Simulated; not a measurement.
The calculation's input:

```
crystal:
  lattice:
    - [0.0, 3.8573752509, 3.8573752509]
    - [3.8573752509, 0.0, 3.8573752509]
    - [3.8573752509, 3.8573752509, 0.0]
  atoms:
    - { symbol: Sr, position: [0.0, 0.0, 0.0] }
    - { symbol: Sr, position: [0.25, 0.25, 0.25] }
    - { symbol: Ir, position: [0.625, 0.625, 0.625] }
    - { symbol: Ir, position: [0.125, 0.625, 0.625] }
    - { symbol: Ir, position: [0.625, 0.625, 0.125] }
    - { symbol: Ir, position: [0.625, 0.125, 0.625] }
basis:
  ecutwfc: 420
kpoints:
  mp_grid: { grid: [8, 8, 8] }
hamiltonian:
  xc: pbesol
scf:
  occupations: { method: gaussian, width: 0.1 }
output:
  forces: true
  stress: true
  eigenvalues: true
  write_density: true
  write_potential: true
  elf: true
  volumetric_format: npy
```

Launched as:

```sh
dft run input.yaml --threads 2 --pin off --max-ram 5120MiB --backend cpu --events-out ev --progress --plain --runs-dir out
```

Below, planes, directions and counts refer to the conventional cell (a = 7.71 Å, b = 7.71 Å, c = 7.71 Å, α = 90.00°, β = 90.00°, γ = 90.00°).

Space group Fd-3m; changed on purpose from its base cell (volume × 1.03); computed pressure about −5 GPa in this cell; computed without spin polarisation.

Computed with an electronic-structure code, DFT PBEsol, scalar-relativistic, plane waves, PAW.

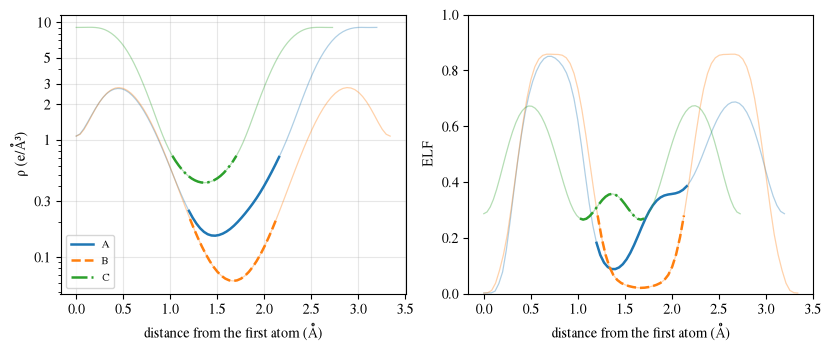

SrIr2. Valence electron density and ELF along straight lines between neighbouring atoms. Thin, pale parts lie inside the atomic spheres.

The density is the valence pseudo-density of a PAW calculation; it isn't the true density close to the nuclei.

### Which curve belongs to which contact (Ir–Ir, Sr–Ir and Sr–Sr)? The first atom named is at distance zero.

Curve A: Sr–Ir (3.20 Å): the density is about 0.16 e/Å³ at the midpoint; the ELF is about 0.15 at the midpoint (no shared electron pair shows on this line). Curve B: Sr–Sr (3.34 Å): the density is about 0.06 e/Å³ at the midpoint; the ELF is about 0 at the midpoint; no shared electron pair shows on this line. Curve C: Ir–Ir (2.73 Å): ρ at the midpoint is about 0.43 e/Å³; the ELF is about 0.35 at the midpoint.

Run time: the PBEsol single point behind this (6 atoms in its input) took 14 s of wall time on 2 threads of Intel Xeon at 2.5 GHz (Skylake/Cascade Lake), with a peak memory of 0.49 GiB. The host was shared, so the time is rough. The program was a development build.
